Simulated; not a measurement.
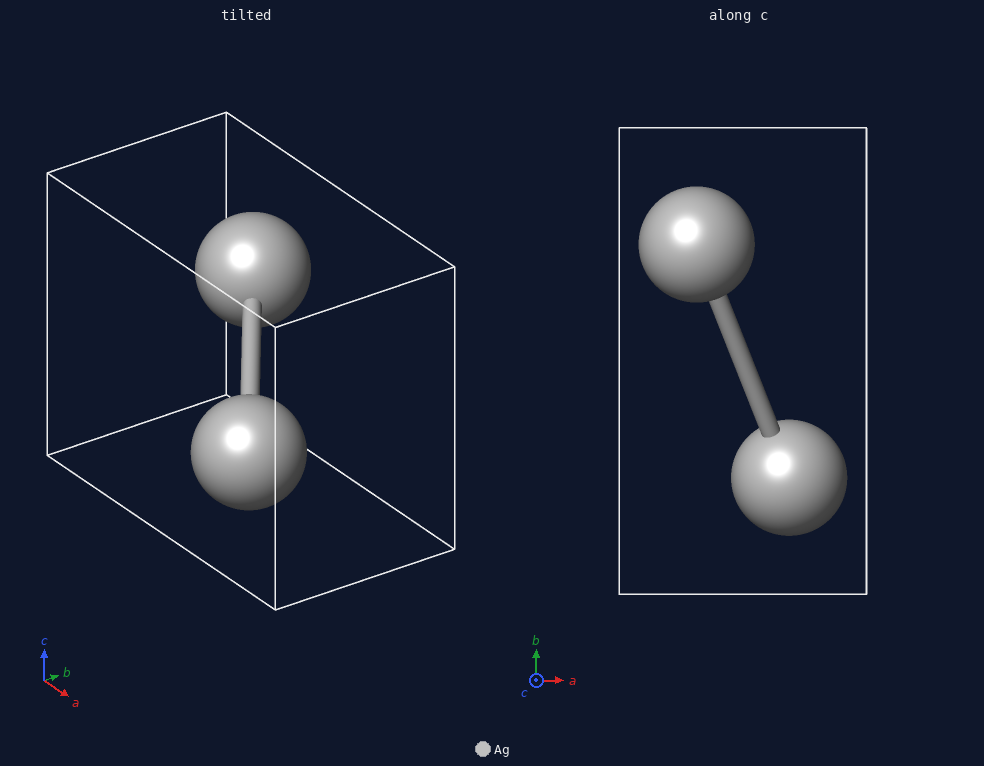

Drawn in the ball-and-stick manner and seen slightly off an axis and along the c axis. The wireframe shows the conventional unit cell.

Cell parameters: a = 2.930 Å, b = 4.790 Å, c = 2.930 Å, α = 90.00°, β = 120.00°, γ = 90.00°.

The composition is Ag.

**Identify the space group.**

P2_1/m (No. 11), with Ag on 2e.

**What is the topology of the bonding, in broad terms?**

The bonds build a three-dimensional framework.

It derives from a structure as deposited in the Crystallography Open Database. The cell was then strained or its atoms displaced on purpose. An electronic-structure calculation with the program was run on it.

Cost: the run behind this (2 atoms in its input) took 8.5 s (wall time) on one thread of Intel Xeon 6975P-C (Granite Rapids), with a peak memory of 0.62 GiB. The host was shared with other jobs. The program was a development build.
